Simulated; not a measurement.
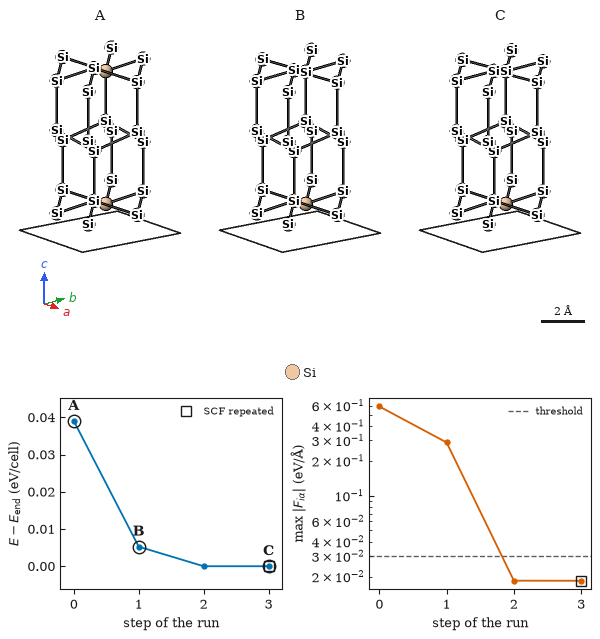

Frames of a constrained relaxation of a slab of composition Si (cut from the P6_3/mmc phase), marked on the history of the run. Style: ball-and-stick. Shown: the 2 × 2 repeat of the cell, outlined in the plane, without the vacuum, slightly off an axis.

Case: clean slab, lower half held. The slab is the (0 0 1) face of Si. 3 atoms are held fixed.

All numbers below come from an electronic-structure code, DFT PBEsol, scalar-relativistic, plane waves, PAW.

Input file:
```yaml
crystal:
  lattice:
    - [3.8248883485, 0.0, 0.0]
    - [-1.9124441742, 3.3124504764, 0.0]
    - [0.0, 0.0, 24.121131736]
  atoms:
    - { symbol: Si, position: [0.6666666667, 0.3333333333, 0.352388109] }
    - { symbol: Si, position: [0.3333333333, 0.6666666667, 0.3854226638] }
    - { symbol: Si, position: [0.3333333333, 0.6666666667, 0.4834827226] }
    - { symbol: Si, position: [0.6666666667, 0.3333333333, 0.5165172774] }
    - { symbol: Si, position: [0.6666666667, 0.3333333333, 0.6145773362] }
    - { symbol: Si, position: [0.3333333333, 0.6666666667, 0.647611891] }
basis:
  ecutwfc: 420
kpoints:
  mp_grid: { grid: [9, 9, 1] }
hamiltonian:
  xc: pbesol
scf:
  occupations: { method: gaussian, width: 0.05 }
output:
  forces: true
  eigenvalues: true
  write_density: true
  write_potential: true
  elf: true
  volumetric_format: npy
relax:
  adjacent_minimum: "off"
  f_tol: 0.03
  max_steps: 70
  constraints: [{ sites: [0, 1, 2] }]
efield:
  axis: 3
  dipole_correction: true
  ramp_width: 0.04
```

Run as
```bash
dft run input.yaml --threads 2 --pin off --max-ram 5120MiB --backend cpu --events-out ev --progress --plain --runs-dir out
```

Q: Describe the path.

A: The energy falls by 39.0 meV per cell of the calculation in 2 accepted moves (3 points after the start). Largest force component left free by the constraints: 0.59 eV/Å at the start, 0.018 eV/Å at the end. 1 step only repeated the SCF at the same geometry. The largest move is that of Si6, 0.13 Å along the normal (−c). The cell doesn't change. Some distances before and after: Si5–Si6 2.348 → 2.308 Å, Si4–Si5 2.365 → 2.393 Å, Si3–Si4 2.348 → 2.336 Å. Bond angles that change, for instance: Si4–Si5–Si6 109.8° → 106.9°, Si6–Si5–Si6 109.1° → 111.9°. From step 0 to 1: Si6 moves most (0.11 Å), energy −33.8 meV per cell of the calculation. From step 1 to 3: Si6 moves most (0.02 Å), energy −5.3 meV per cell of the calculation.

```tsv
step	E − E(0), meV/atom	largest force component, eV/Å	note
0	0.00	0.5887	
1	-5.63	0.2877	
2	-6.50	0.0184	
3	-6.50	0.0184	same geometry, SCF repeated
```
